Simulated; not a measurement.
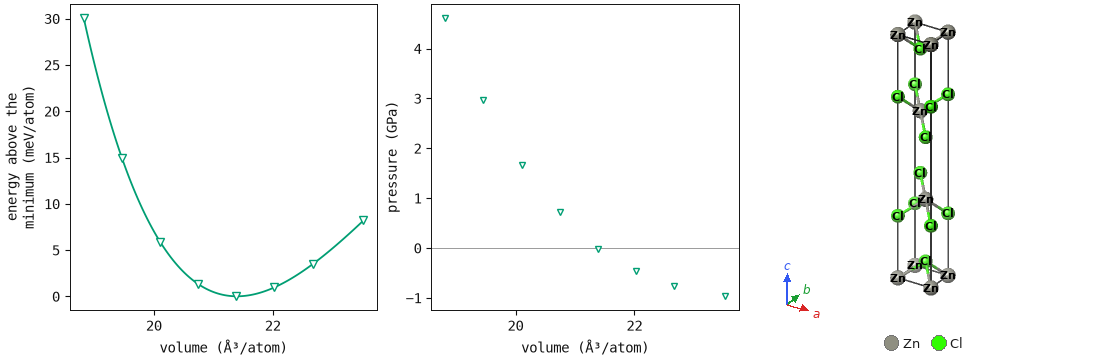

Figure. Energy above the minimum and pressure against volume for ZnCl₂, space group R-3m (No. 166). The conventional cell is drawn beside the plot.

A third-order Birch–Murnaghan fit gives V0 = 21.40 Å³/atom, B0 = 18.8 GPa. The energy above the minimum is 30.1 meV/atom at volume 18.819 Å³/atom and 8.2 meV/atom at 23.524 Å³/atom; the lowest computed point is at volume 21.385 Å³/atom (0.0 meV/atom), and no other minimum shows. The pressure falls from 4.62 GPa at volume 18.819 Å³/atom to −0.97 GPa at 23.524 Å³/atom, and changes sign near 21.38 Å³/atom.

Calculation: third-order Birch-Murnaghan fit to density functional energies at scaled volumes of the given relaxed cell, shape and atoms relaxed at each volume (as far as symmetry leaves them free); energies count from the fitted minimum; plane waves with PAW datasets, Γ-centred k mesh. Level: PBE with D3(BJ), no spin polarisation.

wave cutoff 420 eV; k mesh 9×9×9; occupations Gaussian; smearing width 0.02 eV.

Starting cell:
```
CELL_PARAMETERS angstrom
1.77843 1.02678 5.85558
-1.77843 1.02678 5.85558
0.00000 -2.05355 5.85558
ATOMIC_POSITIONS crystal
Zn 0.00000 0.00000 0.00000
Cl 0.25529 0.25529 0.25529
Cl 0.74471 0.74471 0.74471
```

Limits of the calculation: odd k mesh can miss points on the zone edge; pressure derivative unusual.

Wall-clock times with 3 atoms in the input, where recorded: PBE+D3(BJ) fixed-volume relaxation (7 runs), 20 to 33 s each; PBE+D3(BJ) cell relaxation, 28 s. They ran on one thread of Arm Neoverse V1. The times give a sense of scale, and aren't a controlled comparison. The hosts were shared with other jobs. The program was a development build.
